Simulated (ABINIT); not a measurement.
## Run report: Al, geometry relaxation (part 1 of 3)

System: Al (P6₃/mmc, 2 atoms in the cell).
Method: Kohn-Sham DFT of a periodic cell, LDA, PseudoDojo NC SR LDA v0.4 stringent, no spin polarisation (ABINIT 10.8.3).

The structure derives from a Materials Project entry.

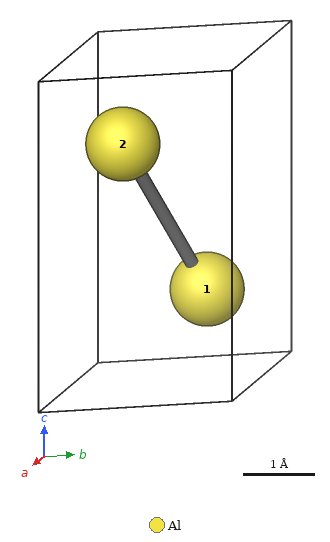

The starting structure (ball-and-stick view of the cell of the calculation, seen slightly off an axis; atoms are numbered from 1 in the order of the input). An atom can appear more than once, as a periodic image.

**Key numbers**

| quantity | value |
| --- | --- |
| outcome | converged |
| space group (tolerance 0.01 Å) | P6₃/mmc (194) |
| electrons treated | 6 |
| free energy | −128.4693 eV |
| gap on the k-point mesh | none (metallic) |
| pressure | 0.00 GPa |
| final volume | 31.84 Å³ |
| largest force (length of the vector) at the end | under 0.001 eV/Å |
| final cell | a = 2.742 Å, b = 2.742 Å, c = 4.892 Å, α = 90.00°, β = 90.00°, γ = 120.00° |
| hardware | 1 thread of Arm Neoverse V1, 24 GiB of memory available, shared host |

**Input**
```
# Pseudopotentials
pp_dirpath "./"
pseudos "Al.upf"

# Structure
acell 5.3147703521 5.314770352 9.1970135896
rprim
     1.0000000000     0.0000000000     0.0000000000
    -0.5000000000     0.8660254038     0.0000000000
     0.0000000000     0.0000000000     1.0000000000
ntypat 1
znucl 13
natom 2
typat 1 1
chkprim 0
chksymtnons 0
tolsym 1.0e-6
xred
            1/3            2/3            1/4
            2/3            1/3            3/4

# Plane-wave basis
ecut 22.0
ecutsm 0.5

# k points
kptopt 1
ngkpt 8 8 4
nshiftk 1
shiftk 0.0 0.0 0.0

# Exchange and correlation
ixc 7

# Bands and occupations
nband 7
occopt 3
tsmear 0.05 eV

# SCF cycle
nstep 80
tolvrs 1.0e-12

# Output
iomode 3
prteig 0
prtebands 0
prtwf 0
prtden 0

# Relaxation
ionmov 2
optcell 2
ntime 50
tolmxf 2.0e-5
dilatmx 1.08
```

Command:
```bash
abinit run.abi > log 2>&1
```

**Log**
```
.Version 10.8.3 of ABINIT
 Symmetries : space group P6_3/m m c (#194); Bravais hP (primitive hexag.)
================================================================================
 Values of the parameters that define the memory need of the present run
     intxc =       0    ionmov =       2      iscf =       7    lmnmax =       6
     lnmax =       6     mgfft =      45  mpssoang =       3    mqgrid =    3001
     natom =       2  nloc_mem =       1    nspden =       1   nspinor =       1
    nsppol =       1      nsym =      24    n1xccc =    2501    ntypat =       1
    occopt =       3   xclevel =       1
       mpw =        1414          nfft =       32805          nkpt =          30
================================================================================
================================================================================

--------------------------------------------------------------------------------
------------- Echo of variables that govern the present computation ------------
--------------------------------------------------------------------------------
 -outvars: echo values of preprocessed input variables --------
            acell      5.3147703521E+00  5.3147703520E+00  9.1970135896E+00 Bohr
              amu      2.69815390E+01
          chkprim           0
      chksymtnons           0
          dilatmx      1.08000000E+00
             ecut      2.20000000E+01 Hartree
           ecutsm      5.00000000E-01 Hartree
           ionmov           2
              ixc           7
         kptrlatt        8    0    0      0    8    0      0    0    4
          kptrlen      3.67880544E+01
            natom           2
            nband           7
            ngfft          27      27      45
             nkpt          30
            nstep          80
             nsym          24
            ntime          50
           ntypat           1
           occopt           3
          optcell           2
           prtden           0
        prtebands           0
           prteig           0
            prtwf           0
            rprim      1.0000000000E+00  0.0000000000E+00  0.0000000000E+00
                      -5.0000000000E-01  8.6602540380E-01  0.0000000000E+00
                       0.0000000000E+00  0.0000000000E+00  1.0000000000E+00
          spgroup         194
           tolmxf      2.00000000E-05
           tolsym      1.00000000E-06
           tolvrs      1.00000000E-12
           tsmear      1.83746611E-03 Hartree
            typat      1  1
           xangst      1.7639267559E-11  1.6237718532E+00  1.2167124992E+00
                       1.4062276748E+00  8.1188592659E-01  3.6501374975E+00
            xcart      3.3333384748E-11  3.0684840935E+00  2.2992533974E+00
                       2.6573851761E+00  1.5342420467E+00  6.8977601922E+00
             xred      3.3333333333E-01  6.6666666667E-01  2.5000000000E-01
                       6.6666666667E-01  3.3333333333E-01  7.5000000000E-01
            znucl       13.00000

================================================================================

 chkinp: Checking input parameters for consistency.

================================================================================
== DATASET  1 ==================================================================

--- !DatasetInfo
iteration_state: {dtset: 1, }
dimensions: {natom: 2, nkpt: 30, mband: 7, nsppol: 1, nspinor: 1, nspden: 1, mpw: 1414, }
cutoff_energies: {ecut:  22.0, pawecutdg:  -1.0, }
electrons: {nelect:   6.00000000E+00, charge:   0.00000000E+00, occopt:   3.00000000E+00, tsmear:   1.83746611E-03, }
meta: {optdriver: 0, ionmov: 2, optcell: 2, iscf: 7, paral_kgb: 0, }
...

 Exchange-correlation functional for the present dataset will be:
  LDA: Perdew-Wang 92 LSD fit to Ceperley-Alder data - ixc=7
  J.P.Perdew and Y.Wang, PRB 45, 13244 (1992)

 Real(R)+Recip(G) space primitive vectors, cartesian coordinates (Bohr,Bohr^-1):
 R(1)=  5.3147704  0.0000000  0.0000000  G(1)=  0.1881549  0.1086313  0.0000000
 R(2)= -2.6573852  4.6027261  0.0000000  G(2)=  0.0000000  0.2172625  0.0000000
 R(3)=  0.0000000  0.0000000  9.1970136  G(3)=  0.0000000  0.0000000  0.1087309
 Unit cell volume ucvol=  2.2498132E+02 bohr^3
 Angles (23,13,12)=  9.00000000E+01  9.00000000E+01  1.20000000E+02 degrees

 getcut: wavevector=  0.0000  0.0000  0.0000  ngfft=  27  27  45
         ecut(hartree)=     25.661   => boxcut(ratio)=   2.09800

--- Pseudopotential description ------------------------------------------------
- pspini: atom type   1  psp file is ./Al.upf
  13.00000   3.00000  180309                  znucl, zion, pspdat
12 -1012 2 -1 1854                            pspcod,pspxc,lmax,lloc,mmax
     nproj     2     2     2

   6.89269717E+00                                ecore*ucvol(ha*bohr**3)
--------------------------------------------------------------------------------

================================================================================

=== [ionmov= 2] Broyden-Fletcher-Goldfarb-Shanno method (forces)
================================================================================

--- Iteration: ( 1/50) Internal Cycle: (1/1)
--------------------------------------------------------------------------------

---SELF-CONSISTENT-FIELD CONVERGENCE--------------------------------------------

--- !BeginCycle
iteration_state: {dtset: 1, itime: 1, icycle: 1, }
solver: {iscf: 7, nstep: 80, nline: 4, wfoptalg: 0, }
tolerances: {tolvrs: 1.00E-12, }
...

     iter   Etot(hartree)      deltaE(h)  residm     vres2
 ETOT  1  -4.7180563251855    -4.718E+00 1.841E-02 2.263E+00
 ETOT  2  -4.7199057710381    -1.849E-03 1.403E-03 1.170E-01
 ETOT  3  -4.7199181183387    -1.235E-05 3.019E-03 2.767E-04
 ETOT  4  -4.7199181506654    -3.233E-08 6.212E-04 2.130E-06
 ETOT  5  -4.7199181509592    -2.938E-10 8.617E-04 1.763E-08
 ETOT  6  -4.7199181509612    -2.014E-12 2.399E-04 4.837E-11
 ETOT  7  -4.7199181509612     3.286E-14 2.293E-04 1.388E-13

 At SCF step    7       vres2   =  1.39E-13 < tolvrs=  1.00E-12 =>converged.

 Cartesian components of stress tensor (hartree/bohr^3)
  sigma(1 1)=  1.80414748E-04  sigma(3 2)=  0.00000000E+00
  sigma(2 2)=  1.80414748E-04  sigma(3 1)=  0.00000000E+00
  sigma(3 3)=  5.73175691E-06  sigma(2 1)= -3.43914438E-15

--- !ResultsGS
iteration_state: {dtset: 1, itime: 1, icycle: 1, }
comment   : Summary of ground state results
lattice_vectors:
- [  5.3147704,   0.0000000,   0.0000000, ]
- [ -2.6573852,   4.6027261,   0.0000000, ]
- [  0.0000000,   0.0000000,   9.1970136, ]
lattice_lengths: [   5.31477,    5.31477,    9.19701, ]
lattice_angles: [ 90.000,  90.000, 120.000, ] # degrees, (23, 13, 12)
lattice_volume:   2.2498132E+02
convergence: {deltae:  3.286E-14, res2:  1.388E-13, residm:  2.293E-04, diffor: null, }
etotal    :  -4.71991815E+00
entropy   :   0.00000000E+00
fermie    :   2.71157828E-01
cartesian_stress_tensor: # hartree/bohr^3
- [  1.80414748E-04,  -3.43914438E-15,   0.00000000E+00, ]
- [ -3.43914438E-15,   1.80414748E-04,   0.00000000E+00, ]
- [  0.00000000E+00,   0.00000000E+00,   5.73175691E-06, ]
pressure_GPa:  -3.5949E+00
xred      :
- [  3.3333E-01,   6.6667E-01,   2.5000E-01, Al]
- [  6.6667E-01,   3.3333E-01,   7.5000E-01, Al]
cartesian_forces: # hartree/bohr
- [ -6.33292938E-30,   1.82815924E-29,  -0.00000000E+00, ]
- [  6.33292938E-30,  -1.82815924E-29,  -0.00000000E+00, ]
force_length_stats: {min:   1.93474188E-29, max:   1.93474188E-29, mean:   1.93474188E-29, }
...

 Integrated electronic density in atomic spheres:
 ------------------------------------------------
 Atom  Sphere_radius  Integrated_density
    1        2.00000          0.89835760
    2        2.00000          0.89835760

---OUTPUT-----------------------------------------------------------------------

 Cartesian coordinates (xcart) [bohr]
  3.33333847476229E-11  3.06848409346338E+00  2.29925339740000E+00
  2.65738517606667E+00  1.53424204673169E+00  6.89776019220000E+00
 Reduced coordinates (xred)
  3.33333333333333E-01  6.66666666666667E-01  2.50000000000000E-01
  6.66666666666667E-01  3.33333333333333E-01  7.50000000000000E-01
 Cartesian forces (fcart) [Ha/bohr]; max,rms= 1.82816E-29 1.11702E-29 (free atoms)
 -6.33292937598530E-30  1.82815924000043E-29 -0.00000000000000E+00
  6.33292937598530E-30 -1.82815924000043E-29 -0.00000000000000E+00
 Gradient of E wrt nuclear positions in reduced coordinates (gred)
  3.36580652894298E-29 -1.00974195868290E-28 -0.00000000000000E+00
 -3.36580652894298E-29  1.00974195868290E-28 -0.00000000000000E+00
 Scale of Primitive Cell (acell) [bohr]
  5.31477035210000E+00  5.31477035200000E+00  9.19701358960000E+00
 Real space primitive translations (rprimd) [bohr]
  5.31477035210000E+00  0.00000000000000E+00  0.00000000000000E+00
 -2.65738517600000E+00  4.60272614019507E+00  0.00000000000000E+00
  0.00000000000000E+00  0.00000000000000E+00  9.19701358960000E+00
 Unitary Cell Volume (ucvol) [Bohr^3]=  2.24981323481834E+02
 Angles (23,13,12)= [degrees]
  9.00000000000000E+01  9.00000000000000E+01  1.19999999999554E+02
 Lengths [Bohr]
  5.31477035210000E+00  5.31477035207162E+00  9.19701358960000E+00
 Stress tensor in cartesian coordinates (strten) [Ha/bohr^3]
  1.80414748051535E-04 -3.43914438349453E-15  0.00000000000000E+00
 -3.43914438349453E-15  1.80414748052072E-04  0.00000000000000E+00
  0.00000000000000E+00  0.00000000000000E+00  5.73175690553231E-06
 Total energy (etotal) [Ha]= -4.71991815096121E+00

--- Iteration: ( 2/50) Internal Cycle: (1/1)
--------------------------------------------------------------------------------

---SELF-CONSISTENT-FIELD CONVERGENCE--------------------------------------------

--- !BeginCycle
iteration_state: {dtset: 1, itime: 2, icycle: 1, }
solver: {iscf: 7, nstep: 80, nline: 4, wfoptalg: 0, }
tolerances: {tolvrs: 1.00E-12, }
...

     iter   Etot(hartree)      deltaE(h)  residm     vres2
 ETOT  1  -4.7203326574583    -4.720E+00 1.546E-03 7.459E-03
 ETOT  2  -4.7203344801884    -1.823E-06 1.853E-04 9.652E-05
 ETOT  3  -4.7203344944894    -1.430E-08 3.205E-04 1.425E-06
 ETOT  4  -4.7203344946665    -1.772E-10 8.794E-05 2.130E-09
 ETOT  5  -4.7203344946668    -3.197E-13 4.275E-05 8.817E-12
 ETOT  6  -4.7203344946668     3.553E-15 5.661E-05 3.635E-14

 At SCF step    6       vres2   =  3.63E-14 < tolvrs=  1.00E-12 =>converged.

 Cartesian components of stress tensor (hartree/bohr^3)
  sigma(1 1)=  1.60599021E-04  sigma(3 2)=  0.00000000E+00
  sigma(2 2)=  1.60599021E-04  sigma(3 1)=  0.00000000E+00
  sigma(3 3)= -2.93688063E-05  sigma(2 1)= -3.25694499E-15

--- !ResultsGS
iteration_state: {dtset: 1, itime: 2, icycle: 1, }
comment   : Summary of ground state results
lattice_vectors:
- [  5.2860045,   0.0000000,   0.0000000, ]
- [ -2.6430022,   4.5778141,   0.0000000, ]
- [  0.0000000,   0.0000000,   9.1954321, ]
lattice_lengths: [   5.28600,    5.28600,    9.19543, ]
lattice_angles: [ 90.000,  90.000, 120.000, ] # degrees, (23, 13, 12)
lattice_volume:   2.2251425E+02
convergence: {deltae:  3.553E-15, res2:  3.635E-14, residm:  5.661E-05, diffor: null, }
etotal    :  -4.72033449E+00
entropy   :   0.00000000E+00
fermie    :   2.75492207E-01
cartesian_stress_tensor: # hartree/bohr^3
- [  1.60599021E-04,  -3.25694499E-15,   0.00000000E+00, ]
- [ -3.25694499E-15,   1.60599021E-04,   0.00000000E+00, ]
- [  0.00000000E+00,   0.00000000E+00,  -2.93688063E-05, ]
pressure_GPa:  -2.8620E+00
xred      :
- [  3.3333E-01,   6.6667E-01,   2.5000E-01, Al]
- [  6.6667E-01,   3.3333E-01,   7.5000E-01, Al]
cartesian_forces: # hartree/bohr
- [ -3.18369626E-30,   1.83810789E-30,  -0.00000000E+00, ]
- [  3.18369626E-30,  -1.83810789E-30,  -0.00000000E+00, ]
force_length_stats: {min:   3.67621579E-30, max:   3.67621579E-30, mean:   3.67621579E-30, }
...

 Integrated electronic density in atomic spheres:
 ------------------------------------------------
 Atom  Sphere_radius  Integrated_density
    1        2.00000          0.90155186
    2        2.00000          0.90155186

---OUTPUT-----------------------------------------------------------------------
```
